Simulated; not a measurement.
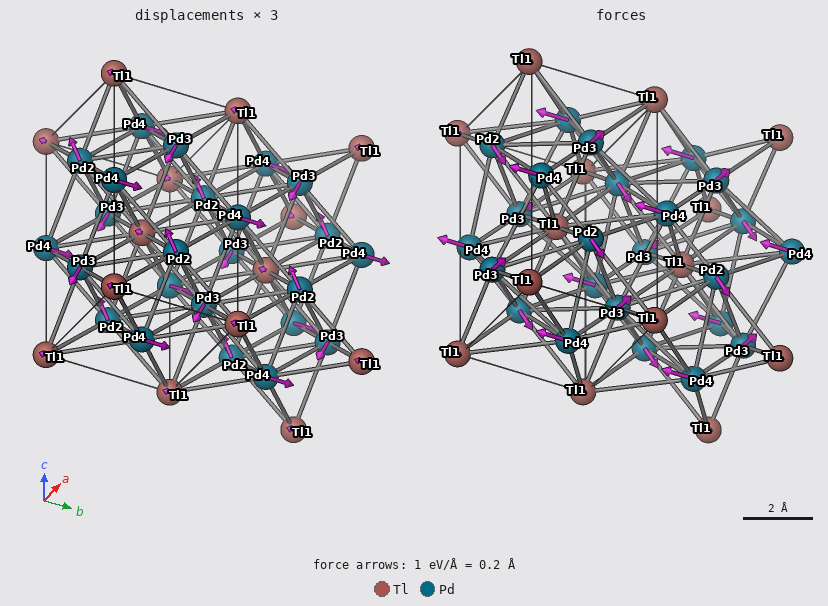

Left: a symmetric starting cell of TlPd₃, with purple arrows for the displacements applied to it (without the part that the change of the cell carries along). Right: the displaced structure with the computed forces. Besides, the cell is strained by +5.1 % along a, +3.5 % along c, +1.3 % along b (volume +10.3 %). A ball-and-stick model of the conventional cell (2 times the calculation's cell), repeated 1 × 2 × 1 with one cell outlined, seen from a free direction. Lengths and directions refer to the drawn axes.

Computed with DFT PBE, scalar-relativistic, plane waves, PAW. (plane-wave cutoff 420 eV; k-point mesh 12 × 12 × 12; occupations gaussian; smearing width 0.1 eV; no spin polarisation)

### Where do the forces point?

Atoms are displaced by up to 0.32 Å (root mean square over those that move 0.26 Å) relative to the cell: Pd4 0.32 Å along +b, Tl1 0.08 Å along −b. No relaxation follows. The starting cell wasn't computed here and needn't be at equilibrium, so the pressure needn't be due to the change alone. The pressure is 8.0 GPa (not all of it need come from the change, since the unchanged cell can be under pressure at this level too). The principal stresses (compression positive) are 11.5 GPa along c, 10.8 GPa along b, 1.7 GPa along a. The largest force is 5.5 eV/Å, on Pd4, along −b. The forces point straight back along the displacements (cosine −0.98). Near-neighbour distances before and after: Pd–Pd 2.795 → 2.371 to 3.120 Å, Pd–Tl 2.932 → 2.761 to 3.322 Å, Pd–Tl 2.795 → 2.759 to 3.057 Å, Pd–Pd 2.932 → 3.068 Å. The space group (tolerance 0.01 Å) goes from I4/mmm (No. 139) to Imm2 (No. 44).

Timing: the PBE single point behind this (4 atoms in its input) took 54 s of wall time on one thread (processor not recorded). The program was a development build.
